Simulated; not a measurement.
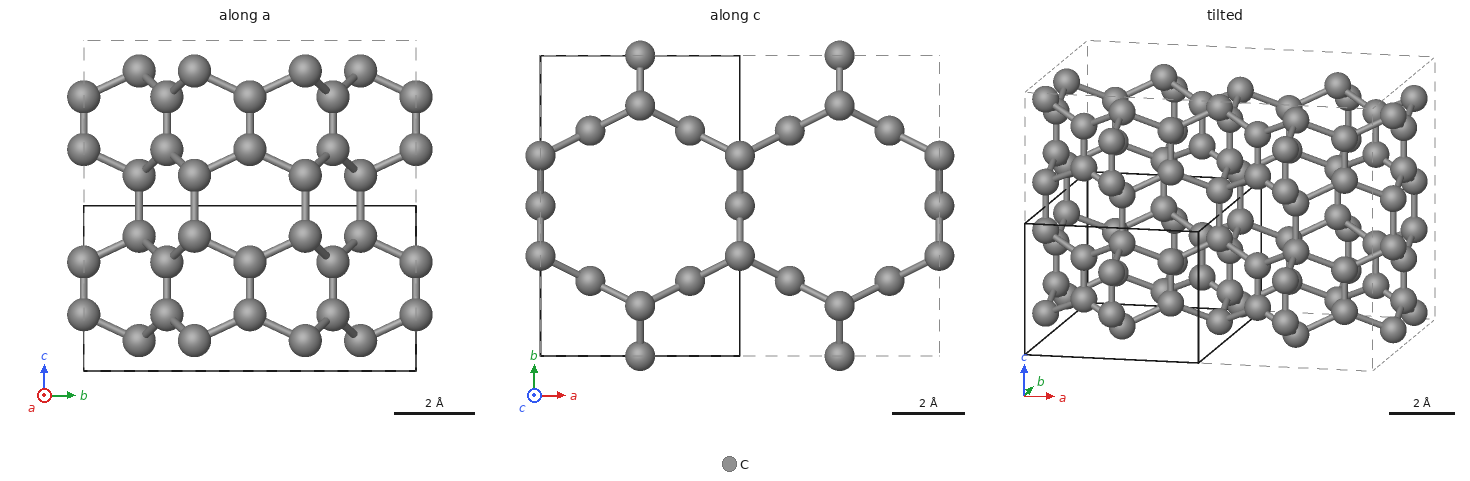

Drawn in the ball-and-stick manner and seen along the a axis, along the c axis and slightly off an axis. 2×1×2 cells are drawn; the solid outline is the conventional unit cell.

What structure is drawn here?

- The element is carbon.
- The lattice is base-centred orthorhombic and the space group Cmmm (No. 65).
- The cell holds 20 atoms.
- C takes three kinds of site: 8n with four C in a distorted tetrahedral arrangement at about 1.5 to 1.7 Å; 8m with three C at about 1.3 to 1.7 Å; 4l with three C in a distorted trigonal planar arrangement at about 1.3 to 1.5 Å.
- The bonds build a three-dimensional framework.

It goes back to a structure as deposited in the Crystallography Open Database. The cell was then strained or its atoms displaced on purpose. A calculation with the program used it as input.

At this level of theory the run's own cell isn't at rest (stretched, at -22 GPa and force components up to 0.7 eV/Å), so its distances can differ from those at equilibrium, the more so the softer the solid.

The r2SCAN single point behind this (10 atoms in its input) took 74 s (wall time) on 2 threads of Arm Neoverse V1, with a peak memory of 1 GiB. The command was `dft run input.yaml --threads 2 --pin off --max-ram 5120MiB --backend cpu --events-out ev --progress --plain --runs-dir out`. The host was shared, and the program was a development build.
